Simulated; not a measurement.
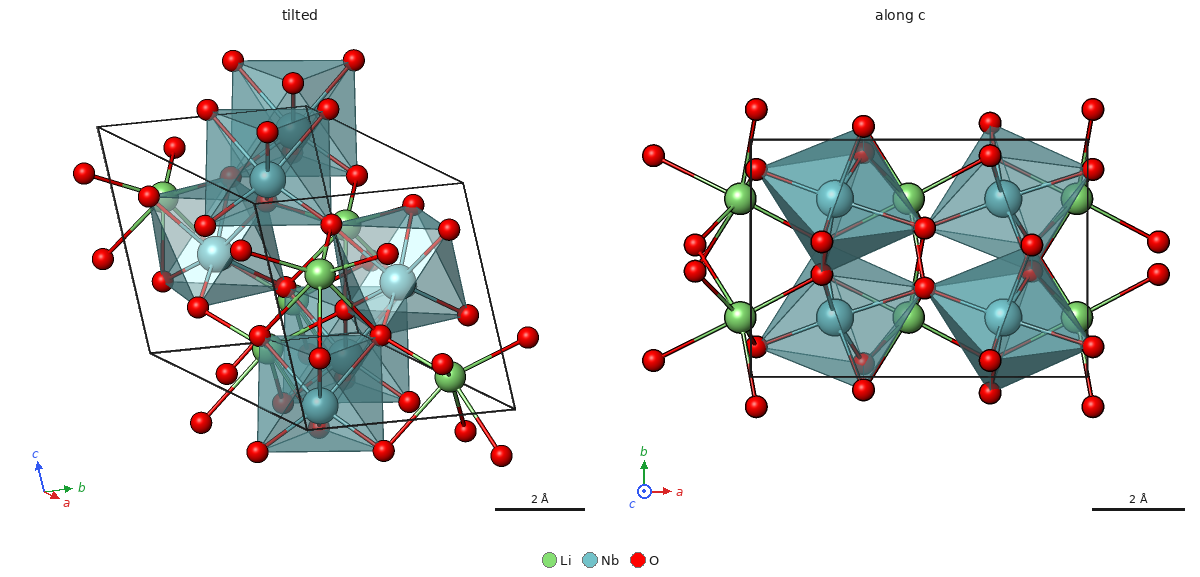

The image is a polyhedral drawing of a crystal, viewed slightly off an axis and along the c axis. The conventional unit cell is outlined; an atom on or near a face, edge or corner is repeated at each equivalent position. A few atoms beyond the faces are included.

LiNbO3, space group Cc (No. 9), a = 8.65 Å, b = 5.19 Å, c = 5.49 Å, α = 90.00°, β = 121.68°, γ = 90.00°.

Theory: DFT PBE, scalar-relativistic, plane waves, PAW. Numerical settings: E_cut = 420 eV, k-points about 0.25 Å⁻¹ apart, Gaussian smearing of 0.05 eV, no spin polarisation.

Question: Does it come out as a metal, or with a gap?

Answer: An insulator at this level, with a gap of 3.71 eV on the k-mesh (the true edges may lie between mesh points, so the gap can be somewhat smaller).

Question: Give the pressure and its sign.

Answer: The computed pressure is 8.8 GPa (compressed: it would expand). The stress isn't hydrostatic: its largest component is 15.3 GPa in size.

Starting structure: a measured structure from the Crystallography Open Database. The cell was then strained or its atoms displaced on purpose. It was run through an electronic-structure code as a DFT input.

At this level of theory the run's own cell isn't at rest (compressed, at 9 GPa and forces up to 0.9 eV/Å), so its distances can differ from those at equilibrium, the more so the softer the solid.

Timing: the PBE single point behind this (10 atoms in its input) took 27 s on 2 threads of Intel Xeon at 2.5 GHz (Skylake/Cascade Lake), with a peak memory of 0.54 GiB. The command was `dft run input.yaml --threads 2 --pin off --max-ram 5120MiB --backend cpu --events-out ev --progress --plain --runs-dir out`. The host was shared, and the program was a development build.
